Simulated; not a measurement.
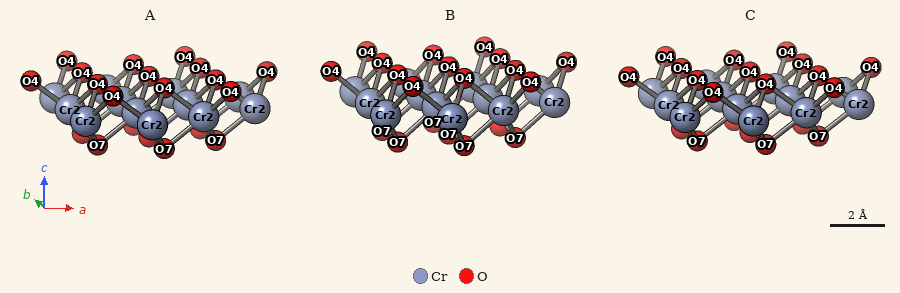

3 geometries from one relaxation of a crystal of CrO2 (a generated structure, set up in P-6m2) (coarse preliminary run), in shuffled order. Style: ball-and-stick. Shown: the atoms within 5.0 Å of the atom that moves most (axes of the 3 × 2 repeat of the cell, outlined in the plane, without the vacuum), slightly off an axis.

Case: S → O, W → Cr on all its sites, cell and atoms relaxed.

Method: DFT r2SCAN, scalar-relativistic, plane waves, PAW. (plane-wave cutoff 500 eV; k-point mesh 12 × 12 × 1; occupations gaussian; smearing width 0.1 eV; no spin polarisation; cell and atoms relaxed; force threshold 0.05 eV/Å; at most 60 steps)

Order the frames from highest to lowest energy.

B, C, A. They are steps 0, 1, 4, at +1.418 eV per cell of the calculation, +0.240 eV per cell of the calculation relative to the last. The energy falls by 1.418 eV per cell of the calculation in 3 accepted moves (4 points after the start). Largest force component: 3.5 eV/Å at the start, 0.023 eV/Å at the end. The SCF was repeated once at an unchanged geometry on a basis and grid sized afresh for the cell, which shifted the energy by 1.7 meV per cell of the calculation at most. The largest moves relative to the cell and the layer's centre, 0.36 Å, are those of O4 and O8. O4 goes along the normal (−c). By element the largest moves are O 0.36 Å, Cr 0.23 Å. In the plane the drawn cell goes a 7.776 → 7.796 Å (+0.3 %), b 5.184 → 5.197 Å (+0.3 %). Some distances before and after: Cr2–O4 1.963 → 1.887 Å, Cr2–Cr2 2.592 → 2.599 Å. Bond angles that change, for instance: O4–Cr2–O7 80.7° → 74.7°, Cr2–O7–Cr2 82.6° → 87.0°, O4–Cr2–O4 82.6° → 87.0°. The space group stays P-6m2 (No. 187). Cost: 2.7 min on 2 threads of Intel(R) Xeon(R) Processor @ 2.50GHz (Skylake/Cascade Lake), on a shared host, peak memory 0.72 GiB.

Limits of the set-up: without a dispersion correction the spacing of layers or molecules that only dispersion holds together is unreliable.
